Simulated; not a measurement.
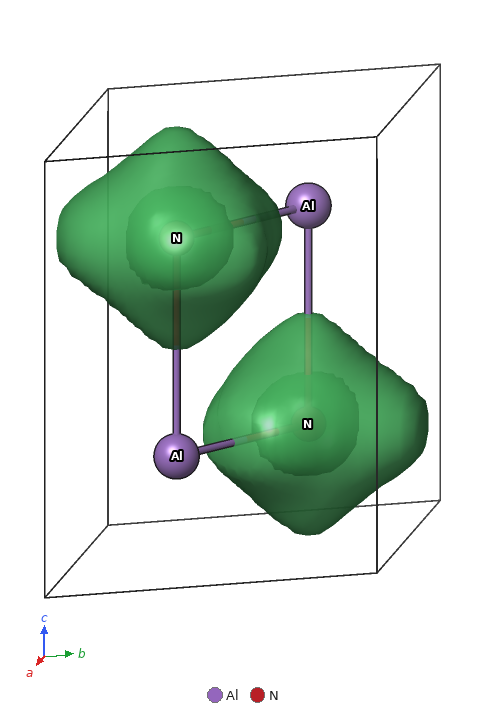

Figure. AlN. Isosurface of the ELF at 0.75 (green), seen slightly off an axis. Only the valence region is drawn (cores and ρ < 0.01 e/Å³ removed). Sticks mark near contacts.

Space group P6₃/mmc; a cell that goes back to a database of computed crystals (as listed there, or changed since), not necessarily the ambient phase; computed pressure about −3 GPa in this cell.

All numbers below come from an electronic-structure code, Kohn-Sham DFT of a periodic cell, HSE06 form with a typed share of exact exchange, built-in PAW.

In a PAW calculation such maps are meaningful between the atoms, not at the nuclei.

Q: What do the ELF domains correspond to?

A: At this value the surface marks out two regions on N in which the atom's valence shell and bonds are merged, counted in one cell of 4 atoms. Regions shared between cells count once. Along the contacts the grid gives the following. Al–N (1.91 Å): the ELF peaks at about 0.90 in the valence shell of N, 0.8 Å from its nucleus, and is about 0.85 at the midpoint. Al–N (2.09 Å): the ELF peaks at about 0.85 in the valence shell of N, 0.8 Å from its nucleus, and is about 0.75 at the midpoint.

Q: Metal or insulator at this level of theory?

A: It is gapped, with a Kohn–Sham gap of 4.0 eV at the computed k-points, an upper bound to the gap of this method.

Run time: a run of the calculation behind this (4 atoms in its input) took 15 s (wall time) on 2 threads of Intel Xeon at 2.7 GHz, with a peak memory of 0.67 GiB. The command was `dft run input.yaml --threads 2 --pin off --max-ram 5632MiB --backend cpu --events-out ev --progress --plain --runs-dir out`. The host was shared with other jobs. The program was a development build.
